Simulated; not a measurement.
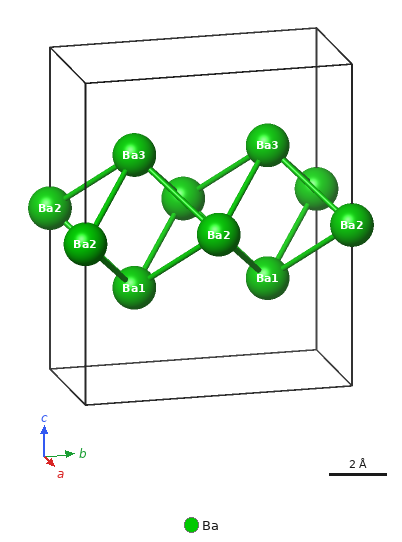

Figure 1. The structure as given in the input (ball-and-stick view of the 1 × 2 repeat of the cell, with the vacuum cut short, seen slightly off an axis; atoms are numbered from 1 in the order of the input). Near neighbours in the crystal (not all of them lie inside the picture): Ba has 4 Ba at 4.26 Å; Ba has 8 Ba at 4.26 Å.

## Geometry relaxation of Ba

System: Ba (slab, 3 atoms in the cell).
Method: DFT PBE+D3(BJ), scalar-relativistic, plane waves, PAW, no spin polarisation.

The structure derives from an entry of the Crystallography Open Database. The input holds or restrains some coordinates. It belongs to a series of runs on one base structure; here: clean slab, lower half held. Figures and captions count atoms from 1; the log counts them from 0 in places.

**What the program printed**
```
Engine: dft, aarch64-unknown-linux-gnu
Pseudopotentials: kind: paw
Pseudopotential: Ba, paw, valence charge 10, recommended cutoff 420 eV (normal), Ba.paw
Functional definition: PBE
  parameter kappa = 0.804
  parameter beta = 0.06672455060314922
  exchange = pbe_x(kappa = kappa, mu = beta*pi^2/3)
  correlation = pbe_c(beta = beta)
Crystal: 3 atoms, lattice volume = 529.693 Å³
Basis set: ecut = 420 eV, 10365 PW (Γ), exchange–correlation on 72×72×300 points (8 copies of the dense FFT grid, shifted against one another)
Bands: 19, of which v1, the nominal top of the filled ones, is band 15 counted from 1 (14 counted from 0)
Symmetry: 8 space group operations
k-points: 10 of 36
Non-local potential: Ba, projectors of the file, l = 0: 3, l = 1: 2, l = 2: 2, l = 3: 2
PAW form: soft (Blöchl's): semilocal exchange-correlation on the pseudo side does not see the compensation charge
PAW one-centre angular grid: Ba, 194 points (default); XC on 64 Gauss nodes
Initial density: superposition of atomic densities (neutral atoms: chi_scale 0, normalization atom), corrected by the library's trained network
Initial wavefunctions: pseudopotential atomic-orbital guess
Functional: x = pbe(κ = 0.804, μ = 0.2195149727645171), c = pbe(β = 0.06672455060314922)
SCF iter   1: F=—  HF=-17848.036772 eV  |F-HF|=—  |Δ(HF+E_count)|=         —  Δρ=1.17e-3  dr2=3.24e-2  ethr=1.77e-3  p=0.000 e·Å  D=2.71e-14 V/Å  ΔV_dip=-0.00 eV  dr2_dipole=9.03e-10  V_vac-E_F(+/−)=2.22/2.22 eV  ⟨swp⟩=14.1  Hψ=1604  notcnv=0
efield: sawtooth ramp at fractional position 0.9500 (placed from the atoms, in the widest stretch of the axis that holds none; the zero of the levels goes with the place), width 0.1000; the density the first Hamiltonian is built on has a dipole p = 0.000 e·Å; the dipole correction subtracts the counter field D = 2.71e-14 V/Å, which shifts the + side's vacuum level by -0.00 eV against the − side's; the planar-averaged density in the ramp window peaks in size at 3.7e-5 e/Å³
preconditioner: auto → LDOS  [insulator: Δε(μ)=0.148 eV  Ē_g=1.268 eV  σ=0.100 eV  W_gap=0.70  n_scr=38 (ndim 8)  ℏωp=4.0 eV  f_vac=0.540  D(μ)=2.66/eV (n_scr^D=6)  ε∞_Penn≈10.7  β→1.0]
SCF iter   2: F=—  HF=-17848.032242 eV  |F-HF|=—  |Δ(HF+E_count)|=   4.53e-3  Δρ=3.98e-4  dr2=1.26e-3  ethr=1.08e-4  p=0.000 e·Å  D=4.16e-7 V/Å  ΔV_dip=-0.00 eV  dr2_dipole=6.88e-8  V_vac-E_F(+/−)=2.33/2.33 eV  ⟨swp⟩=2.5  Hψ=401  notcnv=0
SCF iter   3: F=—  HF=-17848.032631 eV  |F-HF|=—  |Δ(HF+E_count)|=   3.89e-4  Δρ=1.40e-4  dr2=3.30e-4  ethr=4.19e-6  p=0.000 e·Å  D=3.55e-5 V/Å  ΔV_dip=-0.00 eV  dr2_dipole=2.57e-7  V_vac-E_F(+/−)=2.33/2.33 eV  ⟨swp⟩=2.2  Hψ=316  notcnv=0
SCF iter   4: F=—  HF=-17848.032586 eV  |F-HF|=—  |Δ(HF+E_count)|=   4.53e-5  Δρ=5.40e-5  dr2=4.16e-5  ethr=1.10e-6  p=-0.000 e·Å  D=-7.17e-6 V/Å  ΔV_dip=0.00 eV  dr2_dipole=5.98e-9  V_vac-E_F(+/−)=2.34/2.34 eV  ⟨swp⟩=2.0  Hψ=310  notcnv=0
iter 5 did not close the SCF: its close was put off for the readings that it lacked (scf_convergence_deferred on its scf_iter line)
SCF iter   5: F=-17848.032584 eV  HF=-17848.032586 eV  |F-HF|=1.33e-6  |Δ(HF+E_count)|=   1.61e-7  Δρ=1.57e-5  dr2=3.11e-6  ethr=1.39e-7  p=-0.000 e·Å  D=-7.44e-7 V/Å  ΔV_dip=0.00 eV  dr2_dipole=3.02e-10  V_vac-E_F(+/−)=2.34/2.34 eV  ⟨swp⟩=2.0  Hψ=312  notcnv=0
SCF iter   6: F=-17848.032586 eV  HF=-17848.032586 eV  |F-HF|=8.37e-9  |Δ(HF+E_count)|=   1.23e-8  Δρ=2.75e-6  dr2=9.09e-8  ethr=1.04e-8  p=0.000 e·Å  D=8.07e-7 V/Å  ΔV_dip=-0.00 eV  dr2_dipole=1.05e-10  V_vac-E_F(+/−)=2.34/2.34 eV  ⟨swp⟩=13.1  Hψ=1883  notcnv=0
SCF 1 converged in 6 iterations: F = -17848.032586 eV  dr2 = 9.09e-8
  greatest PAW one-centre occupation: 0.959 electrons in one spin orbital (limit 2), on the Ba atom at site 2 (counted from 0), in its partial waves of l = 0
relax step   1: F+E_penalty+E_count = -17848.03258576 eV  Δ(F+E_penalty+E_count) = +0.000e0 eV  max|allowed force component| = 2.168e-2 eV/Å  Δτ_max = 0.0000 Å  (6 SCF iters, dr2 threshold 2.25e-5 eV, accepted)
Initial density: handed on by an earlier stage of this run
Initial wavefunctions: those handed on with the density
iter 1 solved again at ethr=3.04e-10 eV; its pass at ethr=3.10e-3 eV (dr2=9.12e-8 eV) is discarded
SCF iter   1: F=—  HF=-17848.032585 eV  |F-HF|=—  |Δ(HF+E_count)|=         —  Δρ=2.76e-6  dr2=9.12e-8  ethr=3.04e-10  p=0.000 e·Å  D=8.07e-7 V/Å  ΔV_dip=-0.00 eV  dr2_dipole=1.05e-10  V_vac-E_F(+/−)=2.34/2.34 eV  ⟨swp⟩=1.0  Hψ=620  notcnv=0
efield: sawtooth ramp at fractional position 0.9500 (handed on by an earlier solve), width 0.1000; the density the first Hamiltonian is built on has a dipole p = 0.000 e·Å; the dipole correction subtracts the counter field D = 8.07e-7 V/Å, which shifts the + side's vacuum level by -0.00 eV against the − side's; the planar-averaged density in the ramp window peaks in size at 4.3e-6 e/Å³
preconditioner: auto → LDOS  [insulator: Δε(μ)=0.123 eV  Ē_g=1.251 eV  σ=0.100 eV  W_gap=0.60  n_scr=38 (ndim 8)  ℏωp=4.0 eV  f_vac=0.532  D(μ)=3.15/eV (n_scr^D=6)  ε∞_Penn≈11.0  β→1.0]
SCF iter   2: F=-17848.032586 eV  HF=-17848.032586 eV  |F-HF|=4.63e-9  |Δ(HF+E_count)|=   5.85e-7  Δρ=9.61e-7  dr2=1.27e-8  ethr=3.04e-10  p=-0.000 e·Å  D=-3.42e-7 V/Å  ΔV_dip=0.00 eV  dr2_dipole=2.57e-11  V_vac-E_F(+/−)=2.34/2.34 eV  ⟨swp⟩=10.3  Hψ=1315  notcnv=0
SCF 2 converged in 2 iterations: F = -17848.032586 eV  dr2 = 1.27e-8
  greatest PAW one-centre occupation: 0.959 electrons in one spin orbital (limit 2), on the Ba atom at site 0 (counted from 0), in its partial waves of l = 0
relax step   2: F+E_penalty+E_count = -17848.03258577 eV  Δ(F+E_penalty+E_count) = -1.315e-8 eV  max|allowed force component| = 2.167e-2 eV/Å  Δτ_max = 0.0000 Å  (2 SCF iters, accepted)
```

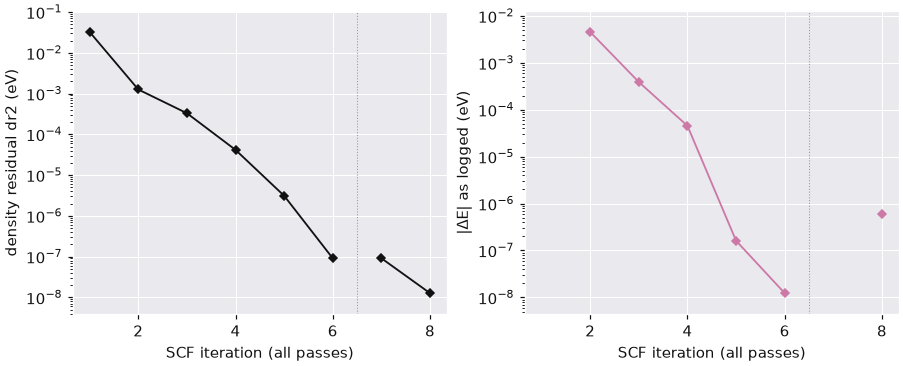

Figure 2. Convergence of the self-consistent field: density residual dr2 and size of the energy change against the SCF iteration. The dotted lines part the SCF passes of the relaxation: geometry steps, rejected trials and re-solves on a re-selected basis. The passes take 6 and 2 iterations.

```
WARN: The output density's exchange-correlation potential varies sharply where the density is thin. Do not read a vacuum level from v_tot or v_xc, or from such a field of the output density. On a cell that repeats whose density bears no net charge and no dipole along the vacuum's axis use v_es (v_loc + v_h of the components); under efield.dipole_correction with no amplitude use v_es + v_field, which holds any external_charges[].barrier, or the levels of the report's work_function block, which leave it out; under a non-zero efield.amplitude the vacuum is tilted and has no level; on a cell that repeats and bears such a dipole with no correction it is tilted too, and efield.dipole_correction with no amplitude gives each side of its ramp a level where efield: is served; in a cell that repeats whose density bears a net charge (total_charge, or a fill off its count) it is curved and has none; of a slab under crystal.periodic whose density bears no net charge use v_es, which has a level on each side, short of where the two are joined; of another it falls or rises all the way out and has none; of a slab beside external_charges read slab_vacuum_level instead, which it has where they leave it neutral. The grid or the basis barely resolves most such structure, and the values can differ between equally converged runs; as a rule a tighter scf.convergence.dr2_threshold does not remove it. Where the density itself ripples (under the LDA too) a higher basis.ecutwfc lessens it. The files hold the spikes' plane waves up to the density's cutoff. Files: v_tot_of_output_density and the like, and their columns of v_z.tsv (output.write_potential); v_xc_of_output_density and the like, and their columns of v_comp_z.tsv (output.write_potential_components). Measured: with its Gaussian average of σ = 0.25 Å subtracted twice, the exchange-correlation potential is over 0.1 eV at 3853 of the grid points where the equally averaged density (valence and model cores) is under 1e-3 e/Å³, and 0.770 eV at the most among them, at an averaged density of 2.6e-7 e/Å³. The input density's (outcome.potential() and, of a run that writes arrays, v_tot and v_xc) is over 0.1 eV, so measured, at 2054 points of its own thin density, 1.05 eV at the most. See output.write_potential in the manual, Limitations
SCF converged after 2 iterations
Free energy (F): -17848.032586 eV
Harris-Foulkes:  -17848.032586 eV  (|F-HF|=4.63e-9)
Internal energy: -17848.016852 eV  (E = F + TS)
E sigma→0 (E₀):  -17848.024719 eV
Entropy (-TS):   -0.015733 eV (-5.244 meV/atom)
Fermi energy:    0.684549 eV
Dipole field:    D = 0.000004 V/Å  (p = 0.000011 e·Å, saw-weighted, corrected)
Work function:   Φ+ = 2.3379 eV   Φ− = 2.3380 eV
Levels:          The Fermi level and band energies are counted from a zero that moves with the ramp; work functions are not
--- Per-component energies (eV) ---
  E_band       = -416.224197
  E_kinetic    = 497.678248
  E_local      = -6701.089942  (includes V_loc(G=0)·N_el)
  E_nonlocal   = 171.260756
  E_hartree    = 3061.028469
  E_xc         = -498.143215
  E_vxc        = -398.858042  (∫ρ·V_xc dr)
  E_paw        = -15677.447549  (= ΣΔE_a)
  E_vpaw       = -107.270206  (= ΣTr[D̂ρ^β])
  E_aug_tail   = -0.000005  (compensation charges beyond the density's cutoff)
  E_efield     = 0.000000  (sawtooth field / dipole correction)
  E_vefield    = 0.000000  (∫n·V_field dr)
  E_ewald      = 1299.069443
  E_disp       = -0.373056  (pairwise vdW)
  E_smearing   = -0.015733  (= −TS)
  E_closure    = 0.000000  (closes the sum)
  Σ components = -17848.032586   (vs F -17848.032586, Δ=0.00e0)
--- Forces (eV/Å), atoms counted from 1 ---
  atom   1  Ba    -0.00000000     0.00000000    -0.02167776
  atom   2  Ba    -0.00000000     0.00000000     0.00000132
  atom   3  Ba    -0.00000000     0.00000000     0.02167492
  max |Σ_I F_I| component: 1.52e-6 eV/Å
--- Band table (eV; the first three rows and the last of 10) ---
  k-point 0: bands = ["-28.7131", "-28.7101", "-27.9444", "-13.9352", "-13.9122", "-13.8282", "-13.8282", "-13.8038", "-13.8038", "-13.2114", "-13.0458", "-13.0458", "-1.6863", "-0.6580", "0.1843", "0.3104", "1.1582", "1.2739", "1.5340"]
  k-point 1: bands = ["-28.7119", "-28.7092", "-27.9438", "-13.9437", "-13.9077", "-13.8455", "-13.8374", "-13.8212", "-13.8016", "-13.2002", "-13.0672", "-13.0496", "-1.4356", "-0.4891", "0.2733", "0.4941", "1.1738", "1.2843", "1.6463"]
  k-point 2: bands = ["-28.7095", "-28.7074", "-27.9427", "-13.9597", "-13.9174", "-13.8821", "-13.8812", "-13.8071", "-13.7973", "-13.1819", "-13.1072", "-13.0573", "-0.7858", "-0.1698", "0.2847", "0.8615", "1.2113", "1.3660", "1.8105"]
  k-point 9: bands = ["-28.7047", "-28.7029", "-27.9382", "-13.9343", "-13.9343", "-13.9176", "-13.8883", "-13.8883", "-13.8717", "-13.2190", "-13.1140", "-13.1140", "0.1677", "0.2481", "0.8923", "1.1540", "1.1540", "1.3297", "1.3297"]
--- Relaxed structure (2 steps of the walk, 2 accepted, 0 SCFs on fresh bases) ---
  F+E_penalty+E_count = -17848.03258577 eV   max|allowed force component| = 2.167e-2 eV/Å
  atoms:
    - { symbol: Ba, position: [0.5000000000000001, 0.5000000000000001, 0.3878409457] }
    - { symbol: Ba, position: [0.0, 0.0, 0.5] }
    - { symbol: Ba, position: [0.5000000000000001, 0.5000000000000001, 0.6121590543] }
```

**Trajectory as extended XYZ (Å, eV, eV/Å), 2 frames, from step=1 to step=2**
```
3
Lattice="4.9162 0.0000 0.0000 0.0000 4.9162 0.0000 0.0000 0.0000 21.9162" Properties=species:S:1:pos:R:3:forces:R:3 step=1 energy=-17848.03259
Ba    2.4581    2.4581    8.5000    0.0000   0.0000  -0.0217
Ba    0.0000    0.0000   10.9581    0.0000   0.0000   0.0000
Ba    2.4581    2.4581   13.4162    0.0000   0.0000   0.0217
3
Lattice="4.9162 0.0000 0.0000 0.0000 4.9162 0.0000 0.0000 0.0000 21.9162" Properties=species:S:1:pos:R:3:forces:R:3 step=2 energy=-17848.03259
Ba    2.4581    2.4581    8.5000    0.0000   0.0000  -0.0217
Ba    0.0000    0.0000   10.9581    0.0000   0.0000   0.0000
Ba    2.4581    2.4581   13.4162    0.0000   0.0000   0.0217
```

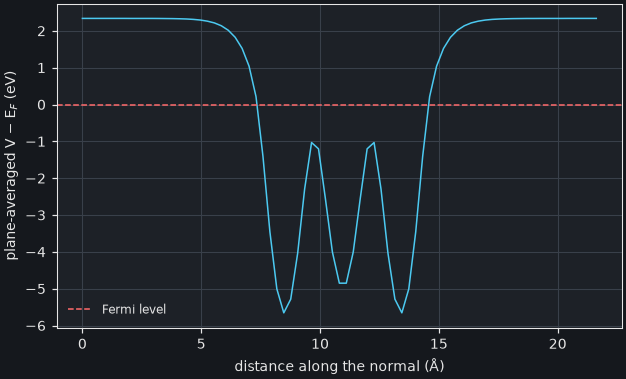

Figure 3. Plane average of the electrostatic potential energy of an electron across the cell, from the Fermi level. The vacuum level lies 2.34 eV above the Fermi level.

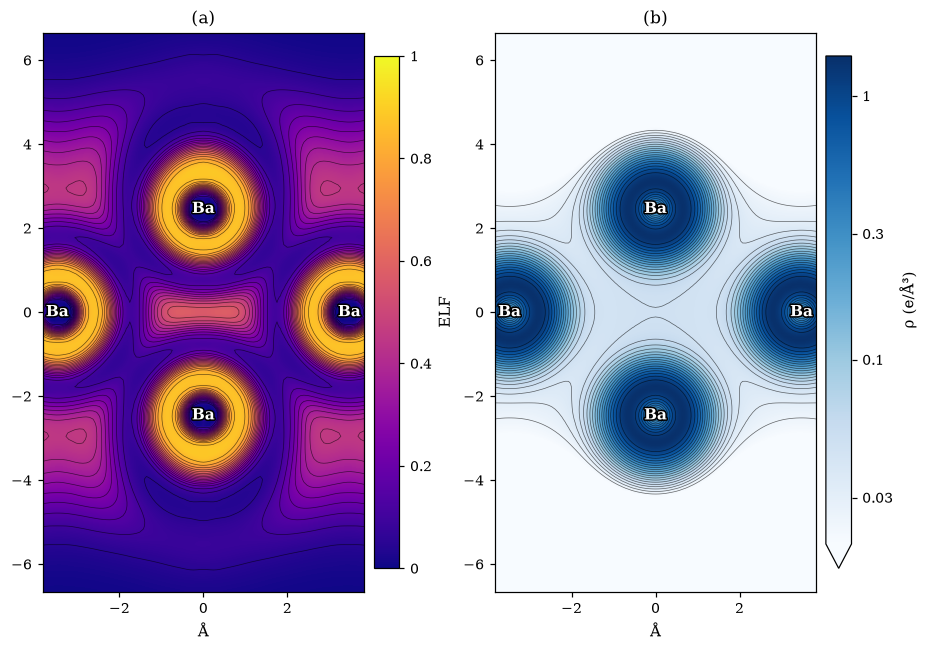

Figure 4. (a) ELF; (b) valence electron density on the (11̄0) plane of the calculation cell, a cut from vacuum to vacuum. The plane passes through Ba nuclei. Ba–Ba (4.26 Å): the density is about 0.04 e/Å³ at the midpoint; the ELF is about 0.10 at the midpoint (no shared electron pair). The density dies away to nearly zero in the vacuum. The strong features right at Ba lie inside the PAW spheres (semicore, d or f shells) and say nothing about bonding. In a PAW calculation such maps are meaningful between the atoms, not at the nuclei.

This output came from the following input.

**Input**
```yaml
crystal:
  lattice:
    - [4.916200687, 0.0, 0.0]
    - [0.0, 4.916200687, 0.0]
    - [0.0, 0.0, 21.916200687]
  atoms:
    - { symbol: Ba, position: [0.5, 0.5, 0.3878409457] }
    - { symbol: Ba, position: [0.0, 0.0, 0.5] }
    - { symbol: Ba, position: [0.5, 0.5, 0.6121590543] }
basis:
  ecutwfc: 420
kpoints:
  mp_grid: { grid: [6, 6, 1] }
hamiltonian:
  xc: pbe
  dispersion: d3bj
scf:
  occupations: { method: gaussian, width: 0.1 }
output:
  forces: true
  eigenvalues: true
  write_density: true
  write_potential: true
  elf: true
  volumetric_format: npy
relax:
  adjacent_minimum: "off"
  f_tol: 0.03
  max_steps: 70
  constraints: [{ sites: [0] }]
efield:
  axis: 3
  dipole_correction: true
```

Run as:
```bash
dft run input.yaml --threads 1 --pin off --max-ram 3072MiB --backend cpu --events-out ev --progress --plain --runs-dir out
```

**Summary**

- outcome: converged under the restraints of the input
- electrons treated: 30
- free energy: −17848.0326 eV
- work function, top face: 2.34 eV
- work function, bottom face: 2.34 eV
- Fermi energy: 0.685 eV
- gap on the k-point mesh: none (metallic)
- final volume: 529.69 Å³
- work function (upper face): 2.34 eV
- largest force (length of the vector) at the end, held atoms and coordinates included: 0.022 eV/Å
- hardware: 1 thread of an Arm (aarch64) CPU, shared host
- wall time: 38 s
- peak memory: 0.52 GiB

**Remarks**

The program warns: the exchange-correlation potential is rough where the density is thin.
